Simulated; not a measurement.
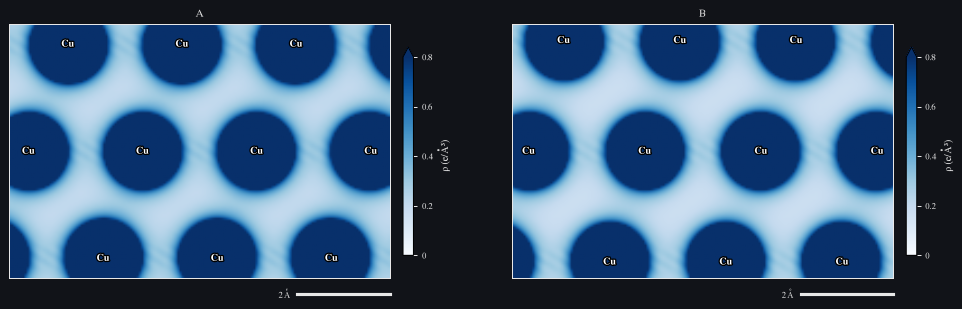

Cu. The valence electron density of two cells that differ in size and shape, on the (011̄) plane of each (indices in the axes of the calculation cell), at one length scale and on one colour scale: B has 12.0 Å³ an atom and A 11.4.

Space group I4/mmm; a structure from a database of computed crystals, not necessarily the ambient phase; computed without spin polarisation.

Method: DFT r2SCAN, scalar-relativistic, plane waves, PAW.

The density is the valence pseudo-density of a PAW calculation; it isn't the true density close to the nuclei.

> What changes from the larger cell to the smaller?

From the larger cell to the smaller, Cu–Cu goes from 2.50 to 2.46 Å, and the density at its midpoint from 0.28 to 0.3 e/Å³; the pressure goes from −7 to 0.5 GPa.

Run times: of two timed runs behind this (r2SCAN single point), the shorter took 18 s of wall time and the longer 20 s, on one thread of Intel Xeon Platinum 8488C (Sapphire Rapids). The hosts were shared, so the times are rough. The program was a development build.
